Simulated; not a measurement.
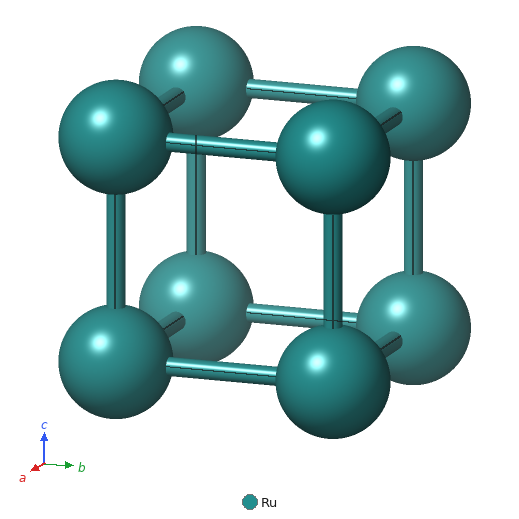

We look at a ball-and-stick model of the crystal slightly off an axis. One conventional unit cell is framed, with atoms on its boundary repeated.

The bonds drawn are Ru–Ru up to 2.70 Å (cut-off distances).

The composition is Ru.

Question: What is the name of this structure type?

Answer: Simple cubic (α-Po type).

Question: Describe the bonded network.

Answer: The bonds build a three-dimensional framework.

Starting structure: a structure as deposited in the Crystallography Open Database. The cell was then strained or its atoms displaced on purpose. A calculation with the program used it as input.

At this level of theory the cell isn't at rest (compressed, at 19 GPa), so its distances can differ from those at equilibrium, the more so the softer the solid.

Timing: the LDA single point behind this took 2.2 s (wall time) on one thread (processor not recorded). Launch command: `dft run input.yaml --threads 1 --pin off --max-ram 1228MiB --backend cpu --events-out ev --progress --plain --runs-dir out`. The program was a development build.
